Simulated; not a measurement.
Ti3AlN

The calculation's input:

```
crystal:
  lattice:
    - [4.0862844527, 0.0, 0.0]
    - [0.0, 4.0862844527, 0.0]
    - [0.0, 0.0, 3.9024016524]
  atoms:
    - { symbol: Ti, position: [0.5, 0.0, 0.5] }
    - { symbol: Ti, position: [0.5, 0.5, 0.0] }
    - { symbol: Ti, position: [0.0, 0.5, 0.5] }
    - { symbol: Al, position: [0.0, 0.0, 0.0] }
    - { symbol: "N", position: [0.5, 0.5, 0.5] }
basis:
  ecutwfc: 420
kpoints:
  mp_grid: { grid: [10, 10, 10] }
hamiltonian:
  xc: pbesol
scf:
  occupations: { method: gaussian, width: 0.1 }
output:
  forces: true
  stress: true
  eigenvalues: true
  write_density: true
  write_potential: true
  elf: true
  volumetric_format: npy
```

Run with:

```sh
dft run input.yaml --threads 1 --pin off --max-ram 2560MiB --backend cpu --events-out ev --progress --plain --runs-dir out
```

Below, planes, directions and counts refer to the conventional cell (a = 4.09 Å, b = 4.09 Å, c = 3.90 Å, α = 90.00°, β = 90.00°, γ = 90.00°).

Space group P4/mmm; a structure from a database of computed crystals, not necessarily the ambient phase; changed on purpose from its base cell (strain along c alone, the other axes held, atoms relaxed: -4.5 %); computed pressure about 9 GPa in this cell; computed without spin polarisation.

Computed with an electronic-structure code, DFT PBEsol, scalar-relativistic, plane waves, PAW.

In a PAW calculation such maps are meaningful between the atoms, not at the nuclei.

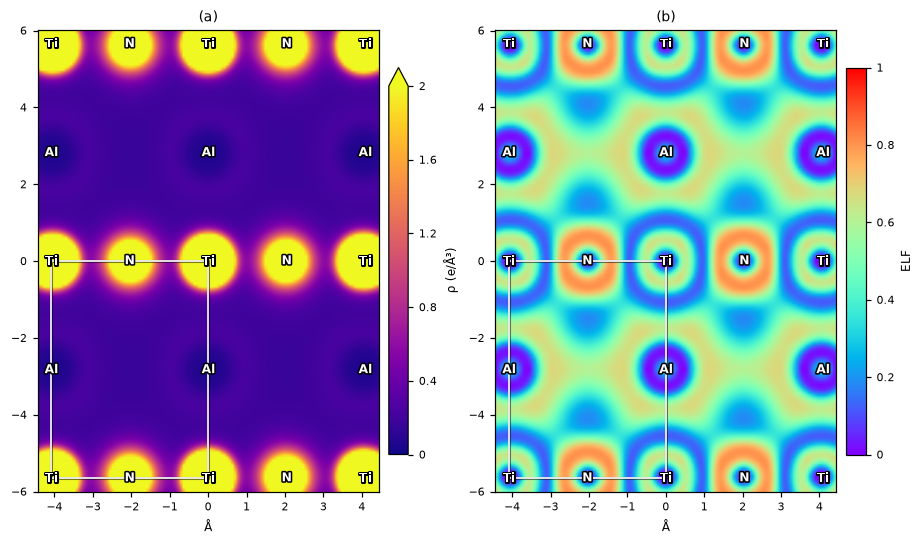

Figure 1. (a) valence electron density; (b) electron localisation function on the (101̄) plane of the conventional cell.

Read the bonding off the picture.

Atoms in the plane: Ti, Al and N. Ti–Al (2.83 Å): the density is about 0.21 e/Å³ at the midpoint; the ELF is about 0.40 at the midpoint. Ti–N (2.04 Å): ρ at the midpoint is about 0.57 e/Å³; the ELF peaks at about 0.80 in the valence shell of N, 0.6 Å from its nucleus, and is about 0.15 at the midpoint (no shared electron pair shows on this line). Between the atoms the lowest density in this plane is 0.16 e/Å³. The features right at Ti lie inside the PAW spheres, where the map follows smoothed inner orbitals and isn't to be read closely.

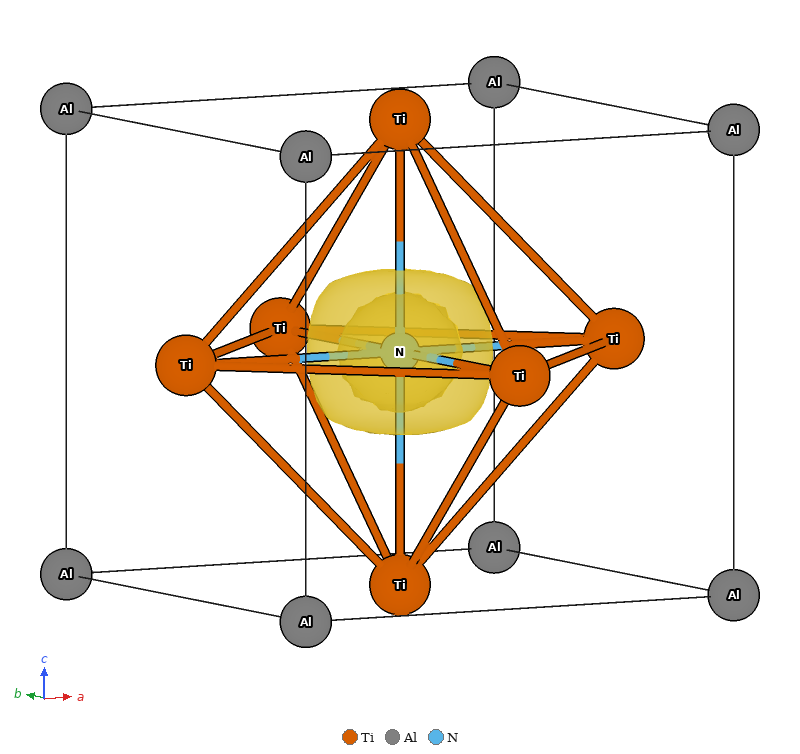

Figure 2. Isosurface of the ELF at 0.75 (yellow), seen at an oblique angle. Core shells and regions of very low density are left out. Sticks mark near contacts.

Identify the bonds, lone pairs and shells in this picture.

The surface consists of one region wrapped around N (its valence shell), counted in one cell of 5 atoms. Any copies at cell faces, edges or corners count once. Profiles from the grid: Ti–N (1.95 Å): the ELF peaks at about 0.80 in the valence shell of N, 0.6 Å from its nucleus, and is about 0.20 at the midpoint: no localised pair shows between them. Ti–Ti (2.83 Å): the ELF is about 0.20 at the midpoint (no localised pair shows between them).

Metal or insulator at this level of theory?

It has no gap at the Fermi level in this calculation; for some compounds with open d or f shells that is a failure of the functional, or of the magnetic order tried, and not a property.

The PBEsol single point behind this (5 atoms in its input) needed 19 s of wall time on one thread of Arm Neoverse V1, with a peak memory of 0.44 GiB. The host was shared with other jobs. The program was a development build.
